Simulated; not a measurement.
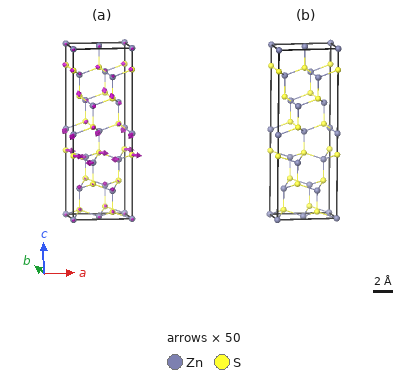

The structure of crystalline ZnS (set up in P1) before (left) and after (right) a relaxation, at one scale. The purple arrows give the displacements (the part carried along by the change of the cell is left out), 50 times their true length.

A ball-and-stick model of the larger cell on standard axes (2 times the calculation's cell), seen slightly off an axis.

Case: cell sheared at random, sigma 0.01, atoms nudged by 0.01 Å; relaxed back.

Level of theory: DFT PBE, scalar-relativistic, plane waves, PAW.

Input
```yaml
crystal:
  lattice:
    - [3.8399005115, -0.0243102534, 0.0318753537]
    - [-1.9410035527, 3.3283619895, 0.0012638488]
    - [0.1563775217, 0.0974441228, 18.9954170137]
  atoms:
    - { symbol: Zn, position: [-0.0002618753, -0.0011111729, -0.0001986732] }
    - { symbol: Zn, position: [0.0017412773, 0.0037453273, 0.4992637957] }
    - { symbol: Zn, position: [0.3324941295, 0.666376205, 0.1670275277] }
    - { symbol: Zn, position: [0.6706820878, 0.3400660286, 0.666583015] }
    - { symbol: Zn, position: [0.6649336662, 0.3303860326, 0.333097789] }
    - { symbol: Zn, position: [0.3325288044, 0.6688438779, 0.8336379137] }
    - { symbol: S, position: [0.0032758844, -0.0001325851, 0.1252661397] }
    - { symbol: S, position: [-0.0069975353, -0.0031926201, 0.6249862341] }
    - { symbol: S, position: [0.3350071724, 0.6653684013, 0.2923933554] }
    - { symbol: S, position: [0.6669798695, 0.3337562232, 0.7915196041] }
    - { symbol: S, position: [0.6666277862, 0.330925999, 0.4580998201] }
    - { symbol: S, position: [0.3329887329, 0.6649682832, 0.958323479] }
basis:
  ecutwfc: 420
kpoints:
  mp_grid: { grid: [6, 6, 2] }
hamiltonian:
  xc: pbe
scf:
  occupations: { method: gaussian, width: 0.05 }
output:
  forces: true
  stress: true
  eigenvalues: true
relax:
  adjacent_minimum: "off"
  f_tol: 0.01
  max_steps: 80
  cell: { stress_tol: 0.1 }
```

Command:
```bash
dft run input.yaml --threads 2 --pin off --max-ram 5120MiB --backend cpu --events-out ev --progress --plain --runs-dir out
```

Q: Summarise the run.

A: Over 2 accepted moves (3 points after the start) the energy falls by 31.7 meV per cell of the calculation. The largest force component goes from 0.25 to 0.0049 eV/Å. The pressure goes from 0.10 to −0.01 GPa. At 1 point the geometry stayed and the basis and grid were re-selected for the new cell (energy shift of less than 0.05 meV per cell of the calculation at most each time). The atom that moves furthest relative to the cell is S8 (0.023 Å roughly along +a). Largest moves by element: S 0.023 Å, Zn 0.021 Å. The volume changes by +0.1 %, with a 6.610 → 6.665 Å (+0.8 %), b 3.853 → 3.849 Å (−0.1 %), c 18.996 → 18.875 Å (−0.6 %), β 91.1° → 90.0°, γ 89.5° → 90.0°. Some distances before and after: Zn4–S8 2.310 → 2.356 Å, Zn2–S11 2.318 → 2.358 Å, Zn2–S8 2.388 → 2.362 Å, Zn5–S9 2.331 → 2.356 Å. Within 0.06 Å the space group is Cm at the start and P6_3mc at the end; at a tighter tolerance it can be lower. Cost: 60 s on 2 threads of Intel(R) Xeon(R) 6975P-C (Granite Rapids), on a shared host, peak memory 0.83 GiB.
